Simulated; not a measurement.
**FeCo: geometry relaxation (part 1 of 2)**

- system: FeCo (2 atoms in the cell)
- method: DFT PBE, scalar-relativistic, plane waves, PAW, spin-polarised

The structure derives from an entry of the Crystallography Open Database. Figures and captions count atoms from 1; the log counts them from 0 in places.

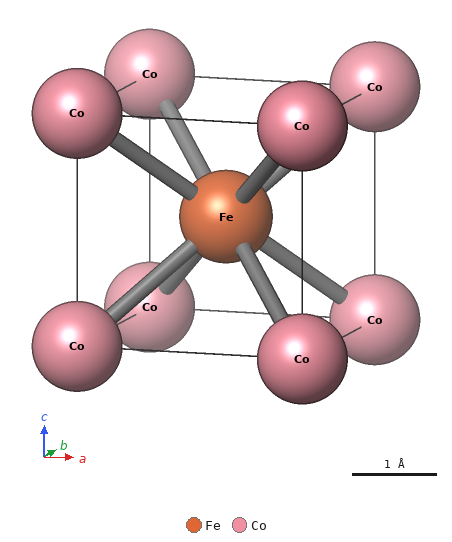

*The input geometry (ball-and-stick view of the cell of the calculation, seen slightly off an axis).*

Near neighbours in the crystal (not all of them lie inside the picture): Fe has 8 Co at 2.46 Å; Co has 8 Fe at 2.46 Å.

## Input file
```yaml
crystal:
  lattice:
    - [2.8448777287, 0.0, 0.0]
    - [0.0, 2.8448777287, 0.0]
    - [0.0, 0.0, 2.8448777287]
  atoms:
    - { symbol: Fe, position: [0.5, 0.5, 0.5], spin: 3.09 }
    - { symbol: Co, position: [0.0, 0.0, 0.0], spin: 2.02 }
basis:
  ecutwfc: 420
kpoints:
  mp_grid: { grid: [14, 14, 14] }
hamiltonian:
  xc: pbe
scf:
  occupations: { method: gaussian, width: 0.2 }
output:
  forces: true
  stress: true
  eigenvalues: true
  populations: true
magnetization:
  spin_polarized: true
relax:
  adjacent_minimum: "off"
  f_tol: 0.001
  max_steps: 60
  cell: { stress_tol: 0.01 }
```

Hardware: 1 thread of Intel Xeon (Sapphire Rapids), 176 GiB of memory available, shared host.

Launch command:
```bash
dft run input.yaml --threads 1 --pin off --max-ram 2560MiB --backend cpu --events-out ev --progress --plain --runs-dir out
```

## What the program printed
```
Engine: dft, x86_64-unknown-linux-gnu
Pseudopotentials: kind: paw
Pseudopotential: Fe, paw, valence charge 16, recommended cutoff 420 eV (normal), Fe.paw
Pseudopotential: Co, paw, valence charge 17, recommended cutoff 420 eV (normal), Co.paw
Functional definition: PBE
  parameter kappa = 0.804
  parameter beta = 0.06672455060314922
  exchange = pbe_x(kappa = kappa, mu = beta*pi^2/3)
  correlation = pbe_c(beta = beta)
Crystal: 2 atoms, lattice volume = 23.025 Å³
Basis set: ecut = 420 eV, 461 PW (Γ), exchange–correlation on 40×40×40 points (8 copies of the dense FFT grid, shifted against one another)
Bands: 24, of which v1, the nominal top of the filled ones, is band 17 counted from 1 (16 counted from 0)
Symmetry: 48 space group operations
Space group: Pm-3m (ITA 221), of the structure as read, at distance tolerance 2.8e-5 Å
Magnetic group: BNS 221.92 (UNI 1594), of the structure as read, at distance tolerance 2.8e-5 Å
k-points: 120 of 2744
Non-local potential: Fe, projectors of the file, l = 0: 3, l = 1: 2, l = 2: 3, l = 3: 1
Non-local potential: Co, projectors of the file, l = 0: 3, l = 1: 2, l = 2: 3, l = 3: 1
PAW form: soft (Blöchl's): semilocal exchange-correlation on the pseudo side does not see the compensation charge
PAW one-centre angular grid: Fe, 590 points (default); XC on 64 Gauss nodes
PAW one-centre angular grid: Co, 590 points (default); XC on 64 Gauss nodes
Initial density: superposition of atomic densities (chi_scale 0.1, normalization cell)
Starting moments: Σ|m| = 5.11 μB on 2 of 2 sites
Initial wavefunctions: pseudopotential atomic-orbital guess
Functional: x = pbe(κ = 0.804, μ = 0.2195149727645171), c = pbe(β = 0.06672455060314922)
SCF iter   1: F=—  HF=-9606.387834 eV  |F-HF|=—  |Δ(HF+E_count)|=         —  Δρ=9.02e-2 (↑3.71e-2 ↓9.02e-2)  dr2=2.12e0  dr2_m=2.15e-1  M=4.771 μB ∫|m|=4.863 μB  β_m=0.30  ethr=3.10e-3  ⟨swp⟩=4.4  Hψ=20568  notcnv=0
Mixer restart at iter 1: flushing history
preconditioner: auto → none  [metal: Δε(μ)=0.023 eV  Ē_g=9.905 eV  σ=0.200 eV  W_gap=0.06  n_scr=6 (ndim 8)  ℏωp=31.9 eV  f_vac=0.000  D(μ)=0.94/eV (n_scr^D=6)  sad-step TF]
SCF iter   2: F=—  HF=-9605.778889 eV  |F-HF|=—  |Δ(HF+E_count)|=   6.09e-1  Δρ=4.31e-2 (↑1.48e-2 ↓4.31e-2)  dr2=2.40e-1  dr2_m=1.40e-1  M=4.749 μB ∫|m|=4.879 μB  β_m=0.39  ethr=3.10e-3  ⟨swp⟩=2.4  Hψ=10078  notcnv=0  defer=393
SCF iter   3: F=—  HF=-9606.302746 eV  |F-HF|=—  |Δ(HF+E_count)|=         —  Δρ=1.64e-2 (↑1.45e-2 ↓1.64e-2)  dr2=4.35e-2  dr2_m=3.18e-2  M=4.647 μB ∫|m|=4.831 μB  β_m=0.39  ethr=7.28e-4  ⟨swp⟩=2.5  Hψ=8691  notcnv=0  defer=393
Mixer restart at iter 3: flushing history
SCF iter   4: F=—  HF=-9606.525628 eV  |F-HF|=—  |Δ(HF+E_count)|=   2.23e-1  Δρ=1.77e-2 (↑1.26e-2 ↓1.77e-2)  dr2=1.07e-1  dr2_m=1.28e-2  M=4.605 μB ∫|m|=4.810 μB  β_m=0.37  ethr=1.32e-4  ⟨swp⟩=2.0  Hψ=11041  notcnv=0  defer=385
SCF iter   5: F=—  HF=-9606.622986 eV  |F-HF|=—  |Δ(HF+E_count)|=   9.74e-2  Δρ=7.48e-3 (↑7.48e-3 ↓7.38e-3)  dr2=1.29e-2  dr2_m=6.38e-3  M=4.587 μB ∫|m|=4.807 μB  β_m=0.41  ethr=1.32e-4  ⟨swp⟩=2.1  Hψ=9756  notcnv=0  defer=364
SCF iter   6: F=—  HF=-9606.746284 eV  |F-HF|=—  |Δ(HF+E_count)|=   1.23e-1  Δρ=4.41e-3 (↑2.84e-3 ↓4.41e-3)  dr2=4.43e-3  dr2_m=1.38e-3  M=4.552 μB ∫|m|=4.795 μB  β_m=0.65  ethr=3.92e-5  ⟨swp⟩=2.0  Hψ=10558  notcnv=0  defer=360
SCF iter   7: F=—  HF=-9606.776766 eV  |F-HF|=—  |Δ(HF+E_count)|=   3.05e-2  Δρ=2.42e-3 (↑1.70e-3 ↓2.42e-3)  dr2=1.81e-3  dr2_m=2.86e-4  M=4.534 μB ∫|m|=4.792 μB  β_m=0.46  ethr=1.34e-5  ⟨swp⟩=2.1  Hψ=8683  notcnv=0  defer=360
SCF iter   8: F=—  HF=-9606.782257 eV  |F-HF|=—  |Δ(HF+E_count)|=   5.49e-3  Δρ=6.85e-4 (↑3.63e-4 ↓6.85e-4)  dr2=1.03e-4  dr2_m=3.17e-5  M=4.525 μB ∫|m|=4.790 μB  β_m=0.73  ethr=5.48e-6  ⟨swp⟩=2.0  Hψ=8789  notcnv=0  defer=359
SCF iter   9: F=—  HF=-9606.782654 eV  |F-HF|=—  |Δ(HF+E_count)|=   3.96e-4  Δρ=2.09e-4 (↑1.12e-4 ↓2.09e-4)  dr2=1.17e-5  dr2_m=2.35e-6  M=4.523 μB ∫|m|=4.789 μB  β_m=0.87  ethr=3.12e-7  ⟨swp⟩=2.0  Hψ=8875  notcnv=0  defer=359
SCF iter  10: F=—  HF=-9606.782677 eV  |F-HF|=—  |Δ(HF+E_count)|=   2.30e-5  Δρ=3.28e-5 (↑1.72e-5 ↓3.28e-5)  dr2=3.63e-7  dr2_m=3.16e-8  M=4.522 μB ∫|m|=4.789 μB  β_m=0.93  ethr=3.54e-8  ⟨swp⟩=2.0  Hψ=8730  notcnv=0  defer=359
SCF iter  11: F=—  HF=-9606.782677 eV  |F-HF|=—  |Δ(HF+E_count)|=   2.22e-7  Δρ=4.86e-6 (↑4.86e-6 ↓3.03e-6)  dr2=9.05e-9  dr2_m=3.98e-10  M=4.522 μB ∫|m|=4.789 μB  β_m=0.93  ethr=1.10e-9  ⟨swp⟩=2.1  Hψ=8620  notcnv=0  defer=359
SCF iter  12: F=-9606.782677 eV  HF=-9606.782677 eV  |F-HF|=2.68e-8  |Δ(HF+E_count)|=   2.86e-9  Δρ=9.51e-6 (↑2.40e-6 ↓9.51e-6)  dr2=2.87e-8  dr2_m=2.91e-9  M=4.522 μB ∫|m|=4.789 μB  ethr=2.74e-11  ⟨swp⟩=5.2  Hψ=20245  notcnv=0
SCF 1 converged in 12 iterations: F = -9606.782677 eV  dr2 = 2.87e-8
  greatest PAW one-centre occupation: 1.002 electrons in one spin orbital (limit 2), on the Fe atom at site 0 (counted from 0), in its partial waves of l = 1
relax step   1: F+E_penalty+E_count = -9606.78267709 eV  Δ(F+E_penalty+E_count) = +0.000e0 eV  max|allowed force component| = 2.609e-28 eV/Å  Δτ_max = 0.0000 Å  P = -0.034 GPa  Ω = 23.025 Å³  (12 SCF iters, dr2 threshold 1.00e-7 eV, accepted)
Crystal: 2 atoms, lattice volume = 23.022 Å³
Initial density: handed on by an earlier stage of this run
Starting moments: Σ|m| = 5.11 μB on 2 of 2 sites; this step starts from the density that it was given
Initial wavefunctions: those handed on with the density
iter 1 solved again at ethr=4.96e-10 eV; its pass at ethr=3.10e-3 eV (dr2=1.64e-7 eV) is discarded
SCF iter   1: F=—  HF=-9606.782680 eV  |F-HF|=—  |Δ(HF+E_count)|=         —  Δρ=2.27e-5 (↑2.27e-5 ↓1.60e-5)  dr2=1.92e-7  dr2_m=1.42e-8  M=4.522 μB ∫|m|=4.789 μB  β_m=0.65  ethr=4.96e-10  ⟨swp⟩=2.0  Hψ=26635  notcnv=0
preconditioner: auto → none  [metal: Δε(μ)=0.007 eV  Ē_g=10.236 eV  σ=0.200 eV  W_gap=0.02  n_scr=0 (ndim 8)  ℏωp=31.9 eV  f_vac=0.000  D(μ)=1.32/eV (n_scr^D=18)]
SCF iter   2: F=—  HF=-9606.782680 eV  |F-HF|=—  |Δ(HF+E_count)|=   4.28e-9  Δρ=2.61e-5 (↑2.61e-5 ↓2.05e-5)  dr2=2.55e-7  dr2_m=1.94e-9  M=4.522 μB ∫|m|=4.789 μB  β_m=0.30  ethr=4.96e-10  ⟨swp⟩=2.0  Hψ=9841  notcnv=0
SCF iter   3: F=—  HF=-9606.782680 eV  |F-HF|=—  |Δ(HF+E_count)|=   6.40e-8  Δρ=3.98e-6 (↑3.50e-6 ↓3.98e-6)  dr2=8.13e-10  dr2_m=2.18e-9  M=4.522 μB ∫|m|=4.789 μB  β_m=0.56  ethr=4.96e-10  ⟨swp⟩=2.6  Hψ=9437  notcnv=0
SCF iter   4: F=—  HF=-9606.782680 eV  |F-HF|=—  |Δ(HF+E_count)|=   3.29e-8  Δρ=3.42e-6 (↑3.42e-6 ↓3.41e-6)  dr2=3.99e-9  dr2_m=9.40e-10  M=4.522 μB ∫|m|=4.789 μB  β_m=0.56  ethr=2.46e-12  ⟨swp⟩=2.0  Hψ=9853  notcnv=0
SCF iter   5: F=—  HF=-9606.782680 eV  |F-HF|=—  |Δ(HF+E_count)|=   9.35e-9  Δρ=2.49e-6 (↑9.46e-7 ↓2.49e-6)  dr2=1.69e-9  dr2_m=2.81e-10  M=4.522 μB ∫|m|=4.789 μB  β_m=0.69  ethr=2.46e-12  ⟨swp⟩=2.0  Hψ=9819  notcnv=0
SCF iter   6: F=—  HF=-9606.782680 eV  |F-HF|=—  |Δ(HF+E_count)|=   6.31e-9  Δρ=3.24e-6 (↑7.76e-7 ↓3.24e-6)  dr2=3.30e-9  dr2_m=3.66e-10  M=4.522 μB ∫|m|=4.789 μB  β_m=0.79  ethr=2.46e-12  ⟨swp⟩=2.0  Hψ=9867  notcnv=0
SCF iter   7: F=-9606.782680 eV  HF=-9606.782680 eV  |F-HF|=8.95e-10  |Δ(HF+E_count)|=  7.46e-11  Δρ=1.87e-6 (↑6.84e-7 ↓1.87e-6)  dr2=1.05e-9  dr2_m=9.91e-11  M=4.522 μB ∫|m|=4.789 μB  ethr=2.46e-12  ⟨swp⟩=2.0  Hψ=16026  notcnv=0
SCF 2 converged in 7 iterations: F = -9606.782680 eV  dr2 = 1.05e-9
relax step   2: F+E_penalty+E_count = -9606.78267971 eV  Δ(F+E_penalty+E_count) = -2.624e-6 eV  max|allowed force component| = 2.084e-29 eV/Å  Δτ_max = 0.0000 Å  P = -0.013 GPa  Ω = 23.022 Å³  energy of the carried Pulay correction = +2.238e-6 eV  (7 SCF iters, dr2 threshold 2.91e-9 eV, accepted)
Crystal: 2 atoms, lattice volume = 23.021 Å³
iter 1 solved again at ethr=2.02e-10 eV; its pass at ethr=3.10e-3 eV (dr2=6.67e-8 eV) is discarded
SCF iter   1: F=—  HF=-9606.782681 eV  |F-HF|=—  |Δ(HF+E_count)|=         —  Δρ=1.47e-5 (↑1.47e-5 ↓9.63e-6)  dr2=7.75e-8  dr2_m=5.79e-9  M=4.522 μB ∫|m|=4.789 μB  β_m=0.65  ethr=2.02e-10  ⟨swp⟩=2.0  Hψ=26613  notcnv=0
preconditioner: auto → none  [metal: Δε(μ)=0.007 eV  Ē_g=10.237 eV  σ=0.200 eV  W_gap=0.02  n_scr=0 (ndim 8)  ℏωp=31.9 eV  f_vac=0.000  D(μ)=1.32/eV (n_scr^D=18)]
SCF iter   2: F=—  HF=-9606.782681 eV  |F-HF|=—  |Δ(HF+E_count)|=   4.17e-9  Δρ=1.61e-5 (↑1.61e-5 ↓1.27e-5)  dr2=9.71e-8  dr2_m=7.31e-10  M=4.522 μB ∫|m|=4.789 μB  β_m=0.31  ethr=2.02e-10  ⟨swp⟩=2.0  Hψ=9840  notcnv=0
SCF iter   3: F=—  HF=-9606.782681 eV  |F-HF|=—  |Δ(HF+E_count)|=   2.50e-8  Δρ=2.39e-6 (↑2.02e-6 ↓2.39e-6)  dr2=2.87e-10  dr2_m=7.49e-10  M=4.522 μB ∫|m|=4.789 μB  β_m=0.55  ethr=2.02e-10  ⟨swp⟩=2.6  Hψ=9440  notcnv=0
SCF iter   4: F=—  HF=-9606.782681 eV  |F-HF|=—  |Δ(HF+E_count)|=   1.01e-8  Δρ=2.01e-6 (↑1.97e-6 ↓2.01e-6)  dr2=1.34e-9  dr2_m=3.23e-10  M=4.522 μB ∫|m|=4.789 μB  β_m=0.55  ethr=1.00e-12  ⟨swp⟩=2.0  Hψ=9854  notcnv=0
SCF iter   5: F=—  HF=-9606.782681 eV  |F-HF|=—  |Δ(HF+E_count)|=   2.83e-9  Δρ=1.44e-6 (↑4.90e-7 ↓1.44e-6)  dr2=5.03e-10  dr2_m=1.06e-10  M=4.522 μB ∫|m|=4.789 μB  β_m=0.73  ethr=1.00e-12  ⟨swp⟩=2.0  Hψ=9791  notcnv=0
SCF iter   6: F=—  HF=-9606.782681 eV  |F-HF|=—  |Δ(HF+E_count)|=   2.20e-9  Δρ=2.44e-7 (↑2.44e-7 ↓1.65e-7)  dr2=1.32e-11  dr2_m=5.33e-12  M=4.522 μB ∫|m|=4.789 μB  β_m=0.80  ethr=1.00e-12  ⟨swp⟩=2.0  Hψ=9852  notcnv=0
SCF iter   7: F=-9606.782681 eV  HF=-9606.782681 eV  |F-HF|=3.18e-10  |Δ(HF+E_count)|=  3.64e-11  Δρ=1.11e-6 (↑3.34e-7 ↓1.11e-6)  dr2=3.63e-10  dr2_m=3.82e-11  M=4.522 μB ∫|m|=4.789 μB  ethr=1.00e-12  ⟨swp⟩=2.0  Hψ=16368  notcnv=0
SCF 3 converged in 7 iterations: F = -9606.782681 eV  dr2 = 3.63e-10
relax step   3: F+E_penalty+E_count = -9606.78268114 eV  Δ(F+E_penalty+E_count) = -1.424e-6 eV  max|allowed force component| = 5.193e-30 eV/Å  Δτ_max = 0.0000 Å  P = +0.000 GPa  Ω = 23.021 Å³  energy of the carried Pulay correction = +3.601e-6 eV  (7 SCF iters, dr2 threshold 4.17e-10 eV, accepted)
Initial wavefunctions: pseudopotential atomic-orbital guess (no wavefunctions were taken with the density)
iter 1 solved again at ethr=2.74e-9 eV; its pass at ethr=3.10e-3 eV (dr2=9.05e-7 eV) is discarded
```
